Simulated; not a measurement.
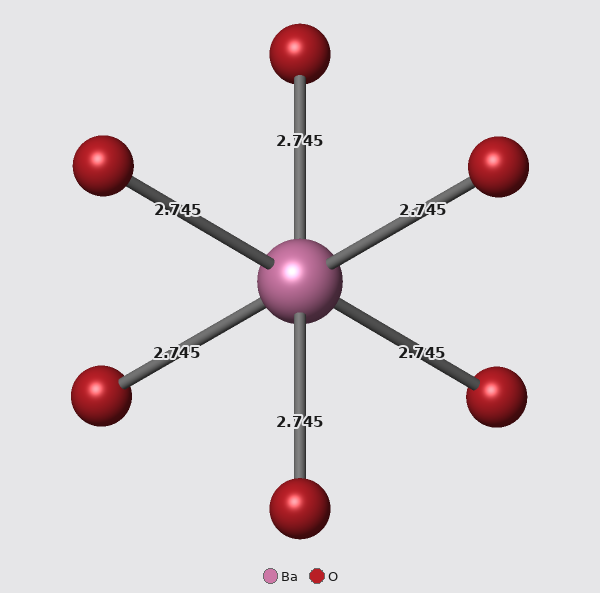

The surroundings of site Ba1 (at 0.000, 0.000, 0.000) in BaO (Fm-3m), with bond lengths in Å.

Source of the atomic positions: coordinates from a relaxation with DFT, PBEsol, plane waves, PAW.

```yaml
crystal:
  lattice:
    - [5.49000, 0.00000, 0.00000]
    - [0.00000, 5.49000, 0.00000]
    - [0.00000, 0.00000, 5.49000]
  atoms:
    - { symbol: Ba, position: [0.00000, 0.00000, 0.00000] }
    - { symbol: O, position: [0.50000, 0.00000, 0.00000] }
    - { symbol: Ba, position: [0.00000, 0.50000, 0.50000] }
    - { symbol: O, position: [0.50000, 0.50000, 0.50000] }
    - { symbol: Ba, position: [0.50000, 0.00000, 0.50000] }
    - { symbol: O, position: [0.00000, 0.00000, 0.50000] }
    - { symbol: Ba, position: [0.50000, 0.50000, 0.00000] }
    - { symbol: O, position: [0.00000, 0.50000, 0.00000] }
```

Bond valence s = exp((R0 − d)/b), R0 fitted to published crystal structures with b = 0.37 Å; R0 in Å: Ba2+–O 2.279.

Q: Calculate the bond-valence sum of Ba1 from the bonds drawn.

A: 6 × 0.284 = 1.70 v.u., against a formal valence of 2: underbonded (bonds long for this ion) by 0.30.

Q: And over the whole structure?

A:
```
site              x, y, z  formal valence  bond-valence sum  difference
 Ba1  0.000, 0.000, 0.000              +2              1.71       -0.29
  O1  0.500, 0.000, 0.000              −2              1.71       -0.29
```

These sums include all anions within 5 Å. The global instability index (root mean square of the differences over all atoms) is 0.29 v.u.: above 0.2, which by the usual rule of thumb marks a strained structure, or a parameter that doesn't suit the bond.

The PBEsol relaxation behind this (2 atoms in its input) took 4 s (wall time) on 2 threads of Arm Neoverse V2. Command: `dft run input.yaml --threads 2 --pin off --max-ram 2211MiB --backend cpu --events-out ev --progress --plain --runs-dir out`. The host was shared with other jobs. The program was a development build.
